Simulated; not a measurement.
## Two runs on Se

System: Se (P3₂21, 12 atoms in the cell).
Method of run A: DFT PBE+D3(BJ), scalar-relativistic, plane waves, PAW, no spin polarisation.

The structure derives from an entry of the Crystallography Open Database. Text and figures count atoms from 1; the logs count them from 0 in places.

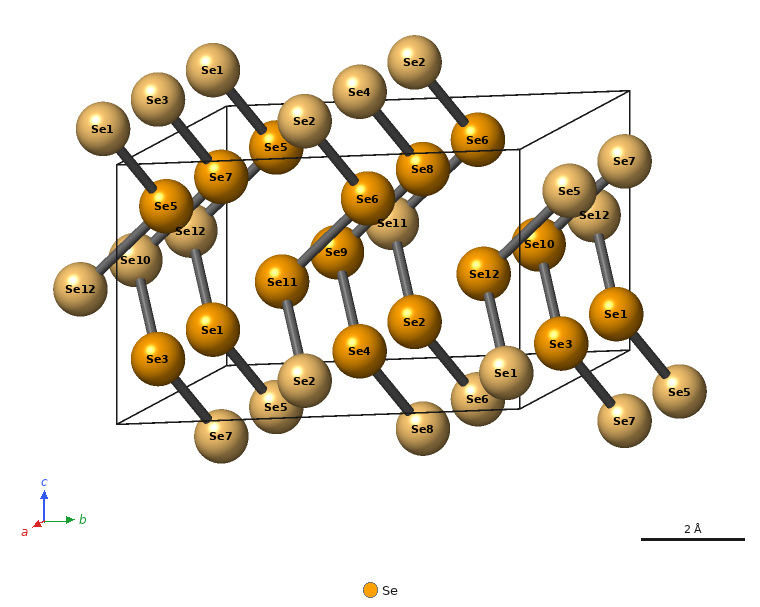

The structure as given in the input (ball-and-stick view of the cell of the calculation, seen slightly off an axis; neighbours outside the cell are drawn fainter; atoms are numbered from 1 in the order of the input). Near neighbours in the crystal (not all of them lie inside the picture): Se has 2 Se at 2.44 Å.

### Input file, run A
```yaml
crystal:
  lattice:
    - [8.1455456494, -1.0e-10, 0.0]
    - [-4.0727728247, 7.0542494601, 0.0]
    - [0.0, 0.0, 5.1252413188]
  atoms:
    - { symbol: Se, position: [0.1234257811, 0.0, 0.1666666667] }
    - { symbol: Se, position: [0.1234257811, 0.5, 0.1666666667] }
    - { symbol: Se, position: [0.6234257811, 0.0, 0.1666666667] }
    - { symbol: Se, position: [0.6234257811, 0.5, 0.1666666667] }
    - { symbol: Se, position: [0.0, 0.1234257811, 0.8333333333] }
    - { symbol: Se, position: [0.0, 0.6234257811, 0.8333333333] }
    - { symbol: Se, position: [0.5, 0.1234257811, 0.8333333333] }
    - { symbol: Se, position: [0.5, 0.6234257811, 0.8333333333] }
    - { symbol: Se, position: [0.3765742189, 0.3765742189, 0.5] }
    - { symbol: Se, position: [0.3765742189, 0.8765742189, 0.5] }
    - { symbol: Se, position: [0.8765742189, 0.3765742189, 0.5] }
    - { symbol: Se, position: [0.8765742189, 0.8765742189, 0.5] }
basis:
  ecutwfc: 420
kpoints:
  mp_grid: { grid: [4, 4, 6] }
hamiltonian:
  xc: pbe
  dispersion: d3bj
scf:
  occupations: { method: gaussian, width: 0.1 }
output:
  forces: true
  stress: true
  eigenvalues: true
```

Launched with:
```bash
dft run input.yaml --threads 2 --pin off --max-ram 5120MiB --backend cpu --events-out ev --progress --plain --runs-dir out
```

Hardware: 2 threads of Intel Xeon (Granite Rapids), 16 GiB of memory available, shared host.

### Output, shortened to warnings, some set-up lines, iterations and results (run A)
```
Basis set: ecut = 420 eV, 5723 PW (Γ), exchange–correlation on 120×120×72 points (8 copies of the dense FFT grid, shifted against one another)
Symmetry: 24 space group operations
k-points: 18 of 96 (time reversal used)
Initial density: superposition of atomic densities (neutral atoms: chi_scale 0, normalization atom), corrected by the library's trained network
[...]
SCF iter   1: F=—  HF=-65632.873573 eV  |F-HF|=—  |Δ(HF+E_count)|=         —  Δρ=1.91e-3  dr2=7.35e-3  ethr=1.77e-3  ⟨swp⟩=5.9  Hψ=7611  notcnv=0  defer=22
SCF iter   2: F=—  HF=-65632.874300 eV  |F-HF|=—  |Δ(HF+E_count)|=   7.27e-4  Δρ=1.09e-3  dr2=2.53e-3  ethr=3.83e-6  ⟨swp⟩=2.3  Hψ=3221  notcnv=0  defer=34
SCF iter   3: F=—  HF=-65632.875729 eV  |F-HF|=—  |Δ(HF+E_count)|=   1.43e-3  Δρ=1.57e-4  dr2=6.55e-5  ethr=1.32e-6  ⟨swp⟩=2.0  Hψ=2505  notcnv=0
SCF iter   4: F=—  HF=-65632.875833 eV  |F-HF|=—  |Δ(HF+E_count)|=   1.03e-4  Δρ=7.81e-5  dr2=1.15e-5  ethr=3.41e-8  ⟨swp⟩=2.0  Hψ=3585  notcnv=0
SCF iter   5: F=—  HF=-65632.875742 eV  |F-HF|=—  |Δ(HF+E_count)|=   9.09e-5  Δρ=1.73e-5  dr2=1.42e-6  ethr=5.97e-9  ⟨swp⟩=2.0  Hψ=2505  notcnv=0
SCF iter   6: F=—  HF=-65632.875743 eV  |F-HF|=—  |Δ(HF+E_count)|=   8.23e-7  Δρ=5.72e-6  dr2=1.33e-7  ethr=7.42e-10  ⟨swp⟩=2.0  Hψ=2505  notcnv=0
SCF iter   7: F=-65632.875743 eV  HF=-65632.875743 eV  |F-HF|=1.98e-9  |Δ(HF+E_count)|=   7.99e-8  Δρ=1.20e-6  dr2=4.05e-9  ethr=5.21e-11  ⟨swp⟩=7.4  Hψ=8504  notcnv=0
SCF 1 converged in 7 iterations: F = -65632.875743 eV  dr2 = 4.05e-9
SCF converged after 7 iterations
Free energy (F): -65632.875743 eV
Harris-Foulkes:  -65632.875743 eV  (|F-HF|=1.98e-9)
Internal energy: -65632.875743 eV  (E = F + TS)
E sigma→0 (E₀):  -65632.875743 eV
Fermi energy:    8.783942 eV
--- Per-component energies (eV) ---
  E_band       = -4650.688720
  E_kinetic    = 1406.371674
  E_local      = -28815.471730  (includes V_loc(G=0)·N_el)
  E_nonlocal   = -7131.630127
  E_hartree    = 14225.600462
  E_xc         = -1244.775139
  E_vxc        = -1170.235018  (∫ρ·V_xc dr)
  E_paw        = -22944.292737  (= ΣΔE_a)
  E_vpaw       = 2609.077412  (= ΣTr[D̂ρ^β])
  E_aug_tail   = -0.007196  (compensation charges beyond the density's cutoff)
  E_ewald      = -21124.404283
  E_disp       = -4.266667  (pairwise vdW)
  E_smearing   = -0.000000  (= −TS)
  E_closure    = 0.000000  (closes the sum)
  Σ components = -65632.875743   (vs F -65632.875743, Δ=0.00e0)
--- Forces (eV/Å), atoms counted from 1 ---
  atom   1  Se     0.00727263    -0.00000000    -0.00000000
  atom   2  Se     0.00727263    -0.00000000    -0.00000000
  atom   3  Se     0.00727263    -0.00000000    -0.00000000
  atom   4  Se     0.00727263    -0.00000000    -0.00000000
  atom   5  Se    -0.00363632     0.00629828    -0.00000000
  atom   6  Se    -0.00363632     0.00629828    -0.00000000
  atom   7  Se    -0.00363632     0.00629828     0.00000000
  atom   8  Se    -0.00363632     0.00629828     0.00000000
  atom   9  Se    -0.00363632    -0.00629828    -0.00000000
  atom  10  Se    -0.00363632    -0.00629828    -0.00000000
  atom  11  Se    -0.00363632    -0.00629828    -0.00000000
  atom  12  Se    -0.00363632    -0.00629828    -0.00000000
  max |Σ_I F_I| component: 3.90e-17 eV/Å
--- Stress (GPa, compression-positive) ---
       -0.013997      -0.000000       0.000000
       -0.000000      -0.013997      -0.000000
        0.000000       0.000000       0.052363
  P = ⅓ Tr σ = 0.0081 GPa (0.081 kbar)
```

For run B the input was changed thus:
```diff
-  mp_grid: { grid: [4, 4, 6] }
+  mp_grid: { grid: [6, 6, 6] }
```

Predict how the results change.

The energy doesn't change within 0.01 meV per atom. The gap on the mesh goes from 0.78 to 0.52 eV. The number of SCF iterations is the same. The irreducible k-points go from 18 to 34. On the same kind of shared host run B took about 1.9 times as long.

### Output, shortened to warnings, some set-up lines, iterations and results (run B)
```
Basis set: ecut = 420 eV, 5723 PW (Γ), exchange–correlation on 120×120×72 points (8 copies of the dense FFT grid, shifted against one another)
Symmetry: 24 space group operations
k-points: 34 of 216 (time reversal used)
Initial density: superposition of atomic densities (neutral atoms: chi_scale 0, normalization atom), corrected by the library's trained network
[...]
SCF iter   1: F=—  HF=-65632.873597 eV  |F-HF|=—  |Δ(HF+E_count)|=         —  Δρ=1.91e-3  dr2=7.33e-3  ethr=1.77e-3  ⟨swp⟩=5.8  Hψ=14224  notcnv=0  defer=57
SCF iter   2: F=—  HF=-65632.874327 eV  |F-HF|=—  |Δ(HF+E_count)|=   7.30e-4  Δρ=1.09e-3  dr2=2.53e-3  ethr=3.82e-6  ⟨swp⟩=2.4  Hψ=6124  notcnv=0  defer=77
SCF iter   3: F=—  HF=-65632.875756 eV  |F-HF|=—  |Δ(HF+E_count)|=   1.43e-3  Δρ=1.57e-4  dr2=6.52e-5  ethr=1.32e-6  ⟨swp⟩=2.0  Hψ=4722  notcnv=0
SCF iter   4: F=—  HF=-65632.875862 eV  |F-HF|=—  |Δ(HF+E_count)|=   1.06e-4  Δρ=7.83e-5  dr2=1.15e-5  ethr=3.40e-8  ⟨swp⟩=2.0  Hψ=6762  notcnv=0
SCF iter   5: F=—  HF=-65632.875771 eV  |F-HF|=—  |Δ(HF+E_count)|=   9.09e-5  Δρ=1.75e-5  dr2=1.45e-6  ethr=6.00e-9  ⟨swp⟩=2.0  Hψ=4722  notcnv=0
SCF iter   6: F=—  HF=-65632.875772 eV  |F-HF|=—  |Δ(HF+E_count)|=   8.24e-7  Δρ=5.78e-6  dr2=1.35e-7  ethr=7.54e-10  ⟨swp⟩=2.0  Hψ=4722  notcnv=0
SCF iter   7: F=-65632.875772 eV  HF=-65632.875772 eV  |F-HF|=1.99e-9  |Δ(HF+E_count)|=   7.91e-8  Δρ=1.21e-6  dr2=4.13e-9  ethr=5.21e-11  ⟨swp⟩=7.4  Hψ=16082  notcnv=0
SCF 1 converged in 7 iterations: F = -65632.875772 eV  dr2 = 4.13e-9
SCF converged after 7 iterations
Free energy (F): -65632.875772 eV
Harris-Foulkes:  -65632.875772 eV  (|F-HF|=1.99e-9)
Internal energy: -65632.875770 eV  (E = F + TS)
E sigma→0 (E₀):  -65632.875771 eV
Entropy (-TS):   -0.000002 eV (-0.000 meV/atom)
Fermi energy:    8.625758 eV
--- Per-component energies (eV) ---
  E_band       = -4650.696392
  E_kinetic    = 1406.369530
  E_local      = -28815.464481  (includes V_loc(G=0)·N_el)
  E_nonlocal   = -7131.628265
  E_hartree    = 14225.594657
  E_xc         = -1244.773476
  E_vxc        = -1170.233119  (∫ρ·V_xc dr)
  E_paw        = -22944.295589  (= ΣΔE_a)
  E_vpaw       = 2609.072483  (= ΣTr[D̂ρ^β])
  E_aug_tail   = -0.007196  (compensation charges beyond the density's cutoff)
  E_ewald      = -21124.404283
  E_disp       = -4.266667  (pairwise vdW)
  E_smearing   = -0.000002  (= −TS)
  E_closure    = 0.000000  (closes the sum)
  Σ components = -65632.875772   (vs F -65632.875772, Δ=0.00e0)
--- Forces (eV/Å), atoms counted from 1 ---
  atom   1  Se     0.00714896    -0.00000000    -0.00000000
  atom   2  Se     0.00714896    -0.00000000     0.00000000
  atom   3  Se     0.00714896    -0.00000000     0.00000000
  atom   4  Se     0.00714896    -0.00000000    -0.00000000
  atom   5  Se    -0.00357448     0.00619118     0.00000000
  atom   6  Se    -0.00357448     0.00619118     0.00000000
  atom   7  Se    -0.00357448     0.00619118     0.00000000
  atom   8  Se    -0.00357448     0.00619118     0.00000000
  atom   9  Se    -0.00357448    -0.00619118    -0.00000000
  atom  10  Se    -0.00357448    -0.00619118    -0.00000000
  atom  11  Se    -0.00357448    -0.00619118    -0.00000000
  atom  12  Se    -0.00357448    -0.00619118    -0.00000000
  max |Σ_I F_I| component: 7.89e-17 eV/Å
--- Stress (GPa, compression-positive) ---
       -0.013703       0.000000       0.000000
       -0.000000      -0.013703       0.000000
        0.000000       0.000000       0.045859
  P = ⅓ Tr σ = 0.0062 GPa (0.062 kbar)
```

### The two runs side by side

```csv
quantity,run A,run B
outcome,converged,converged
free energy per atom (eV),−5469.4063,−5469.4063
gap on the mesh (eV),0.78,0.52
pressure (GPa),0.01,0.01
largest force (eV/Å),0.007,0.007
SCF iterations,7,7
irreducible k-points,18,34
plane waves at Γ,5723,5723
wall time (shared host),10 s,20 s
```
